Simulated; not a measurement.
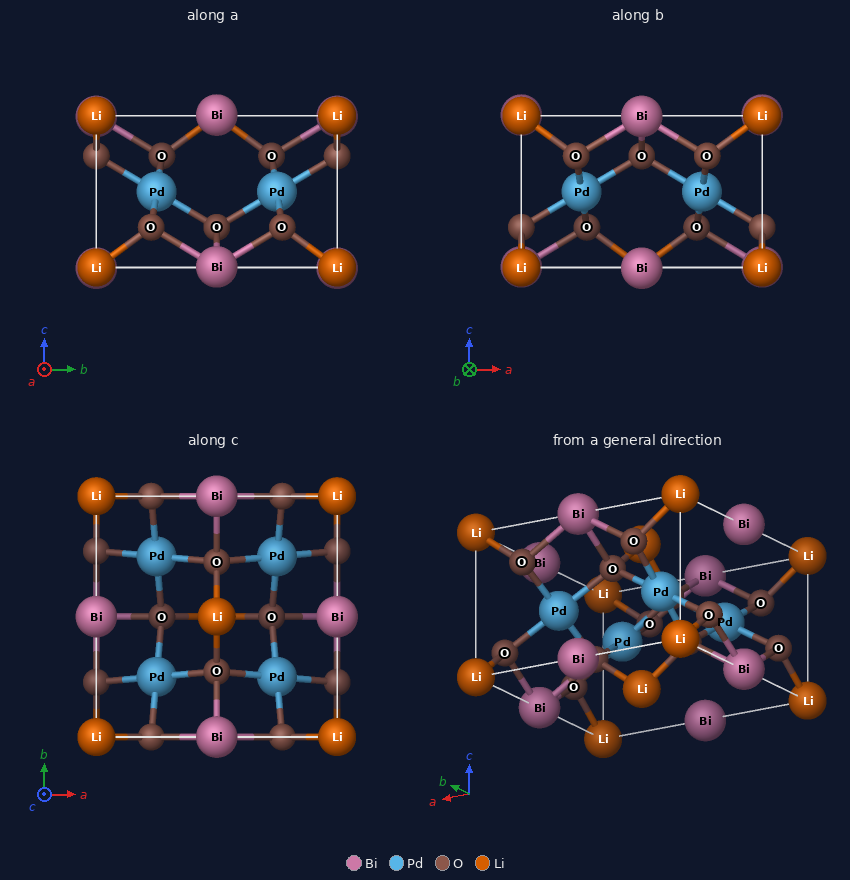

Ball-and-stick model, viewed along the a axis, along the b axis, along the c axis and from a general direction. Lines trace the edges of the conventional unit cell.

> Count the atoms and give the formula.

LiBiPd2O4. The cell holds 2 Li, 2 Bi, 4 Pd, 8 O, counting shared atoms by their share.

> Which Bravais lattice does it have?

Primitive tetragonal.

> Identify the space group.

P4/nmm (No. 129), with Bi on 2c, Pd on 4e, O on 8i and Li on 2a.

> Does the bonding give isolated units, chains, sheets or a framework?

With all bonds counted the structure is a three-dimensional framework. Leaving out the bonds to Li, what remains is BiPd2O4 layers parallel to (001).

What is drawn is a structure as deposited in the Crystallography Open Database, scaled to 103.7 % of the listed volume; it hasn't been relaxed. The program was used for an electronic-structure calculation on it.

At this level of theory the cell isn't at rest (force components up to 0.8 eV/Å), so its distances can differ from those at equilibrium, the more so the softer the solid.

Timing: the run behind this (16 atoms in its input) needed 2.7 min of wall time on one thread (processor not recorded). The program was a development build.
